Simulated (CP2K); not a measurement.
# Energy of Ge along an even scaling of the cell

System: Ge (P6₃/mmc, 4 atoms in the cell).
Method: Kohn-Sham DFT of a periodic cell, PBE, GTH-PBE with UZH-TZVP basis, no spin polarisation (CP2K 2026.2).

The 6 runs differ only in the geometry, by an even scaling of the cell at fixed fractional positions. The structure derives from a Materials Project entry.

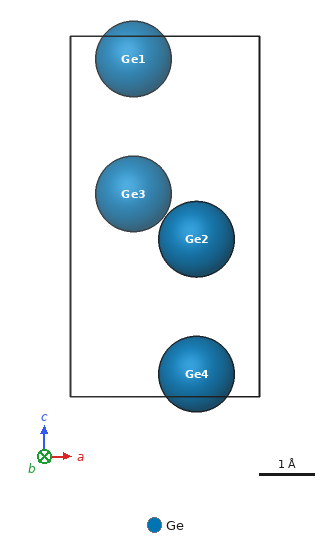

Figure 1. The structure of run 4 (spheres-only view of the cell of the calculation, along the b axis; atoms are numbered from 1 in the order of the input).

**Input of run 4**
```
&GLOBAL
  PROJECT ge_eos
  RUN_TYPE ENERGY_FORCE
  PRINT_LEVEL LOW
&END GLOBAL
&FORCE_EVAL
  METHOD QS
  STRESS_TENSOR ANALYTICAL
  &DFT
    BASIS_SET_FILE_NAME BASIS_MOLOPT_UZH
    POTENTIAL_FILE_NAME POTENTIAL_UZH
    WFN_RESTART_FILE_NAME previous-RESTART.kp
    &MGRID
      CUTOFF 450
      REL_CUTOFF 60
      NGRIDS 5
    &END MGRID
    &QS
      METHOD GPW
      EPS_DEFAULT 1.0E-10
    &END QS
    &KPOINTS
      SCHEME MONKHORST-PACK 8 8 4
      GAMMA_CENTERED T
      SYMMETRY T
      SYMMETRY_BACKEND SPGLIB
    &END KPOINTS
    &SCF
      SCF_GUESS RESTART
      EPS_SCF 1.0E-6
      MAX_SCF 100
      ADDED_MOS 14
      CHOLESKY OFF
      EPS_EIGVAL 1.0E-7
      &DIAGONALIZATION ON
        ALGORITHM STANDARD
      &END DIAGONALIZATION
      &MIXING ON
        METHOD BROYDEN_MIXING
        ALPHA 0.4
        BETA 1.5
        NBUFFER 8
      &END MIXING
      &SMEAR ON
        METHOD FERMI_DIRAC
        ELECTRONIC_TEMPERATURE [K] 580.226
      &END SMEAR
    &END SCF
    &XC
      &XC_FUNCTIONAL PBE
      &END XC_FUNCTIONAL
    &END XC
    &PRINT
      &KPOINTS ON
      &END KPOINTS
      &MULLIKEN ON
      &END MULLIKEN
      &MO ON
        ENERGIES T
        OCCUPATION_NUMBERS T
        &EACH
          QS_SCF 0
        &END EACH
        ADD_LAST NUMERIC
      &END MO
    &END PRINT
  &END DFT
  &SUBSYS
    &CELL
      A 4.0240606931 0.0000000000 0.0000000000
      B -2.0120303466 3.4849387866 0.0000000000
      C 0.0000000000 0.0000000000 6.6430837134
      PERIODIC XYZ
    &END CELL
    &COORD
      SCALED
      Ge  0.3333333333 0.6666666667 0.9370987500
      Ge  0.6666666667 0.3333333333 0.4370987500
      Ge  0.3333333333 0.6666666667 0.5629012500
      Ge  0.6666666667 0.3333333333 0.0629012500
    &END COORD
    &KIND Ge
      BASIS_SET TZVP-MOLOPT-PBE-GTH-q4
      POTENTIAL GTH-PBE-q4
    &END KIND
    &PRINT
      &ATOMIC_COORDINATES ON
      &END ATOMIC_COORDINATES
      &CELL ON
      &END CELL
    &END PRINT
  &END SUBSYS
  &PRINT
    &FORCES ON
    &END FORCES
    &STRESS_TENSOR ON
    &END STRESS_TENSOR
  &END PRINT
&END FORCE_EVAL
```

Command:
```bash
OMP_NUM_THREADS=1 cp2k.psmp -i ge_eos.inp -o ge_eos.out
```

Run 5 differs from it as follows:
```diff
-      A 4.0240606931 0.0000000000 0.0000000000
-      B -2.0120303466 3.4849387866 0.0000000000
-      C 0.0000000000 0.0000000000 6.6430837134
+      A 4.0501916895 0.0000000000 0.0000000000
+      B -2.0250958448 3.5075688934 0.0000000000
+      C 0.0000000000 0.0000000000 6.6862218294
```

**Results, with one run withheld**

| run | volume per atom (Å³) | free energy per atom, from the lowest run given (meV) | pressure (GPa) | gap on the mesh (eV) |
| --- | --- | --- | --- | --- |
| 1 | 21.463 | 60.14 | 8.53 | 0.00 |
| 2 | 21.920 | 38.67 | 6.57 | 0.00 |
| 3 | 22.377 | 22.50 | 4.82 | 0.00 |
| 4 | 23.290 | 3.63 | 1.89 | 0.20 |
| 5 | 23.747 | ? | ? | ? |
| 6 | 24.203 | 0.00 | −0.54 | 0.12 |

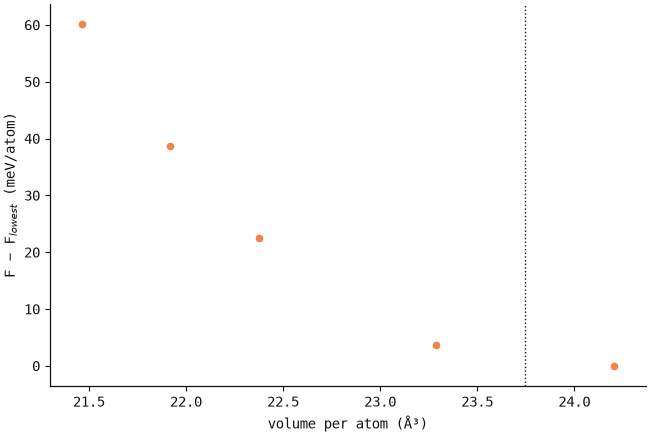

Figure 2. Free energy per atom of the runs given; the dotted line marks run 5.

Fit the runs given and predict run 5.

A cubic polynomial in V^(−2/3) (the Birch–Murnaghan form), fitted to the 5 runs given, misses them by at most 0.03 meV per atom. With x = V^(−2/3) − 0.12504 Å⁻², it reads F = 15.876 + 6771 x + 7.1304e+05 x² + 1.393e+06 x³ (meV per atom). At run 5 it gives 0.11 meV per atom, and the run itself gives 0.08. The slope of the fit gives a pressure −dF/dV of 0.62 GPa there, and the run prints 0.61 GPa. The fit has its minimum at 23.989 Å³ per atom, where V d²F/dV² gives 59.5 GPa. Cell shape and fractional positions are held, so this is the stiffness under even scaling; the relaxed bulk modulus wasn't computed. The gap on the mesh lies between 0.00 eV (run 1) and 0.20 eV (run 4); run 5 has 0.17 eV. These are gaps of this functional on this mesh, which can miss the band edges; they aren't the measured gap.

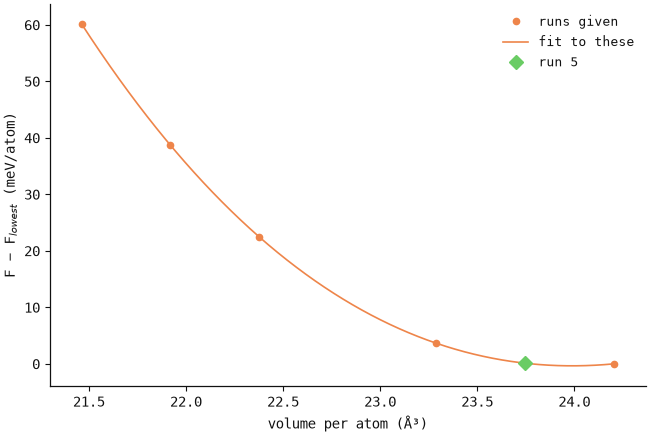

Figure 3. The fit and the withheld run.

**Some lines of the output (run 5)**
```
[...]
  Fermi energy:                                                 0.15194743116547
  Total energy:                                               -15.72019307685804
  Total energy (extrapolated to T->0):                        -15.72016781880173
 MO| E(Fermi):            0.151947 a.u.          4.134700 eV
 MO| Band gap:            0.164383 a.u.          4.473090 eV
 MO| Band gap:            0.170216 a.u.          4.631801 eV
 MO| Band gap:            0.117266 a.u.          3.190969 eV
 MO| Band gap:            0.119053 a.u.          3.239591 eV
 MO| Band gap:            0.136293 a.u.          3.708727 eV
 MO| Band gap:            0.119662 a.u.          3.256159 eV
 MO| Band gap:            0.105689 a.u.          2.875944 eV
 MO| Band gap:            0.151448 a.u.          4.121115 eV
 MO| Band gap:            0.133435 a.u.          3.630955 eV
 MO| Band gap:            0.164354 a.u.          4.472296 eV
```

Run times: 6 timed runs behind this (PBE single point; inputs of 4 atoms) took 16 to 17 s of wall time each (median 16 s), on one thread of Arm Neoverse V1. The hosts were shared with other jobs.
